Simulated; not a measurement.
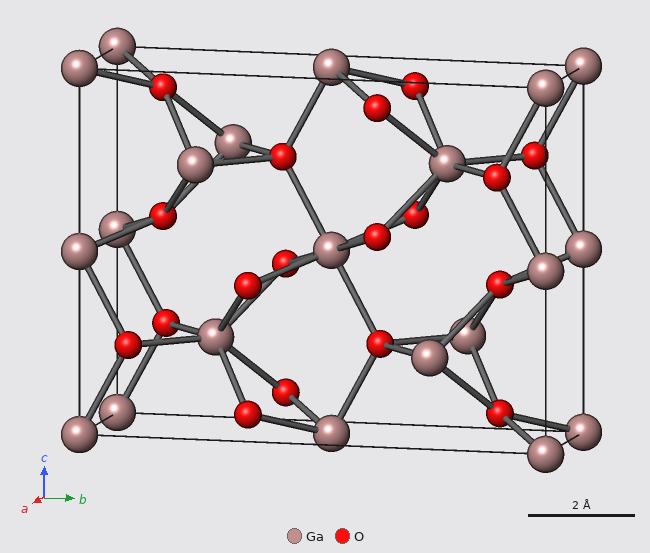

Ball-and-stick representation of a periodic structure, projected slightly off an axis. The edges of the conventional unit cell are marked.

Lattice: a = 2.76 Å, b = 9.18 Å, c = 7.05 Å, α = 90.00°, β = 90.00°, γ = 90.00°.

A stick is drawn for Ga–O up to 2.44 Å (cut-off distances).

The composition is Ga2O3.

Q: Which Bravais lattice does it have?

A: Base-centred orthorhombic.

Q: What surrounds each O atom?

A: Four Ga at about 1.9 to 2.1 Å.

Q: How do the bonded atoms link up through the crystal?

A: The bonds build a three-dimensional framework.

The structure was taken from a structure listed in the Materials Project. It was relaxed with the program, DFT LDA, scalar-relativistic, plane waves, PAW.

Cost: a run of the LDA cell relaxation behind this (10 atoms in its input) took 88 s on 2 threads of Arm Neoverse V2, with a peak memory of 0.62 GiB. The host was shared, and the program was a development build.
